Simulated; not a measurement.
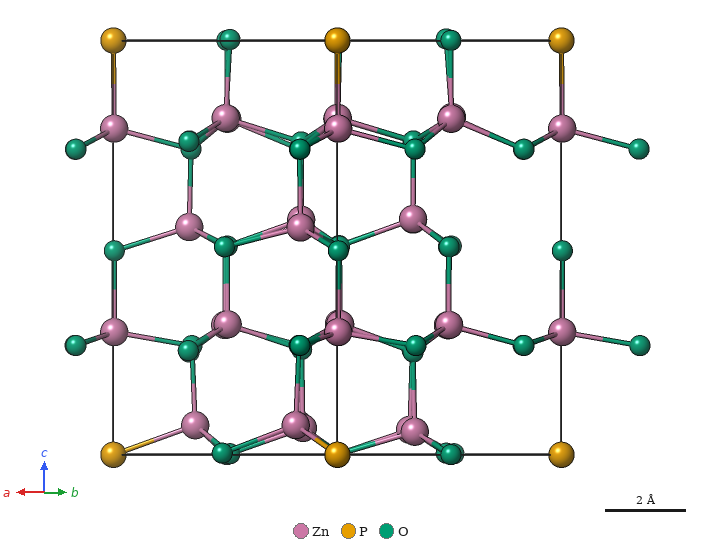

The image is a ball-and-stick drawing of a crystal, viewed along [110]. Lines trace the edges of the cell (the run's own, in a reduced setting). A few atoms beyond the faces are included.

Cell constants: a = 6.499 Å, b = 8.597 Å, c = 10.408 Å, α = 90.00°, β = 90.00°, γ = 100.89°.

The composition is Zn24PO23.

**What is the coordination of O?**

Four Zn in a distorted tetrahedral arrangement at about 1.9 to 2.0 Å.

**What is the topology of the bonding, in broad terms?**

The bonds build a three-dimensional framework.

The structure comes from a measured structure from the Crystallography Open Database, repeated into a supercell with a point defect put in. The atoms were relaxed in a fixed cell with DFT, PBE, plane-wave PAW, scalar-relativistic, frozen cores.

At this level of theory the cell isn't at rest (compressed, at 8 GPa), so its distances can differ from those at equilibrium, the more so the softer the solid.

Cost: the run behind this (48 atoms in its input) took 9.4 min of wall time on 4 threads of Intel Xeon Platinum 8488C (Sapphire Rapids), with a peak memory of 4.9 GiB. The host was shared, and the program was a development build.
